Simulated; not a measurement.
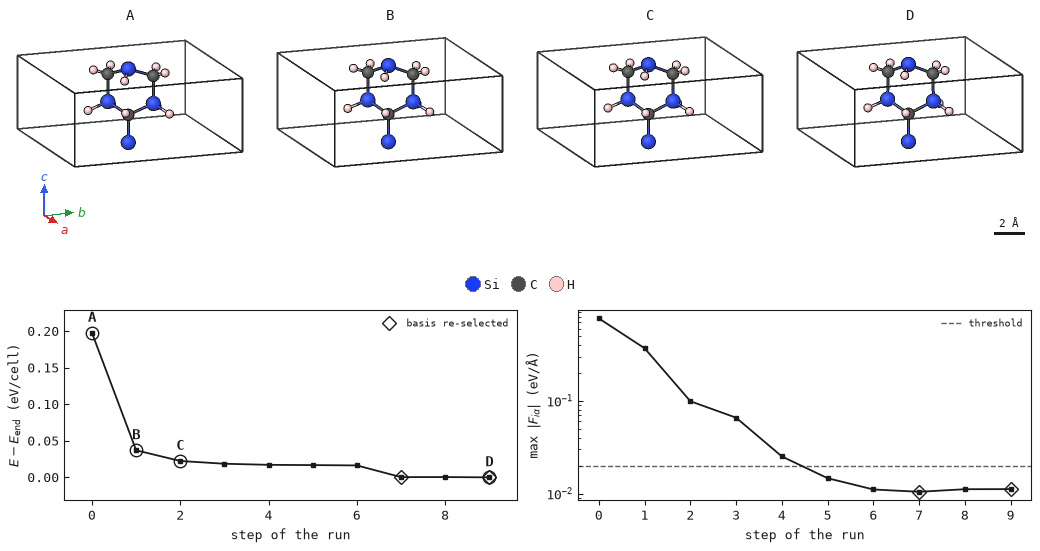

Frames of a relaxation of a wire of composition Si$_{3}$H$_{10}$C$_{3}$, marked on the history of the run. Style: ball-and-stick. Shown: the cell of the calculation, with the vacuum cut short, slightly off an axis.

Case: wire along [0 0 1], 6 atoms a period, capped with H.

Level of theory: DFT PBE, scalar-relativistic, plane waves, PAW.

Input file:
```yaml
crystal:
  lattice:
    - [13.0, 0.0, 0.0]
    - [0.0, 14.1, 0.0]
    - [0.0, 0.0, 5.0740210508]
  atoms:
    - { symbol: Si, position: [0.5594570491, 0.4932636497, 0.0045635118] }
    - { symbol: Si, position: [0.4405429509, 0.4299646337, 0.5045635118] }
    - { symbol: Si, position: [0.5594570491, 0.6198616818, 0.5045635118] }
    - { symbol: C, position: [0.5594570491, 0.4932636497, 0.3804364882] }
    - { symbol: C, position: [0.4405429509, 0.4299646337, 0.8804364882] }
    - { symbol: C, position: [0.5594570491, 0.6198616818, 0.8804364882] }
    - { symbol: H, position: [0.6530612116, 0.4434373342, 0.9068559544] }
    - { symbol: H, position: [0.4405429509, 0.3303120026, 0.4068559544] }
    - { symbol: H, position: [0.3469387884, 0.4797909492, 0.4068559544] }
    - { symbol: H, position: [0.4658528867, 0.6696879974, 0.4068559544] }
    - { symbol: H, position: [0.6530612116, 0.6696879974, 0.4068559544] }
    - { symbol: H, position: [0.6279325774, 0.4568135263, 0.4519138288] }
    - { symbol: H, position: [0.4405429509, 0.3570643868, 0.9519138288] }
    - { symbol: H, position: [0.3720674226, 0.4664147571, 0.9519138288] }
    - { symbol: H, position: [0.4909815209, 0.6563118053, 0.9519138288] }
    - { symbol: H, position: [0.6279325774, 0.6563118053, 0.9519138288] }
basis:
  ecutwfc: 420
kpoints:
  mp_grid: { grid: [1, 1, 7] }
hamiltonian:
  xc: pbe
scf:
  occupations: { method: gaussian, width: 0.05 }
output:
  forces: true
  stress: true
  eigenvalues: true
  populations: true
  write_density: true
  write_potential: true
  elf: true
  volumetric_format: npy
relax:
  adjacent_minimum: "off"
  f_tol: 0.02
  max_steps: 45
  cell: { fix: [a, b, alpha, beta, gamma], stress_tol: 0.03 }
```

Launched with:
```bash
dft run input.yaml --threads 4 --pin off --max-ram 11264MiB --backend cpu --events-out ev --progress --plain --runs-dir out
```

What happens along the run?

The largest moves relative to the centre of the atoms, 0.18 Å, are those of H9 and H10. By element the largest moves are H 0.18 Å, C 0.12 Å, Si 0.08 Å. Along the periodic axis the drawn cell goes c 5.074 → 5.322 Å (+4.9 %). Among the contacts that change: C4–H12 1.090 → 1.106 Å, Si2–C5 1.907 → 1.894 Å, Si1–H7 1.490 → 1.502 Å, C5–H13 1.090 → 1.100 Å. Bond angles that change, for instance: Si1–C5–Si2 109.4° → 114.6°, Si1–C4–Si2 109.4° → 114.2°, Si1–C4–H12 109.4° → 105.4°. After 7 accepted moves (9 points after the start) the energy has fallen by 0.198 eV per cell of the calculation. The largest force component goes from 0.77 to 0.011 eV/Å. At 2 points the geometry stayed and the basis and grid were re-selected for the new cell (energy shift of 16.0 meV per cell of the calculation at most each time). Energy changes below include the shifts from bases selected anew. From step 0 to 1: H7 moves most (0.10 Å), energy −0.161 eV per cell of the calculation. From step 1 to 2: H7 moves most (0.04 Å), energy −14.6 meV per cell of the calculation. From step 2 to 9: H atoms move most (0.12 Å), energy −22.4 meV per cell of the calculation.

A run of the PBE cell relaxation behind this (16 atoms in its input) took 46 s (wall time) on 4 threads of Arm Neoverse V2, with a peak memory of 1.1 GiB. The host was shared, so the time is rough. The program was a development build.
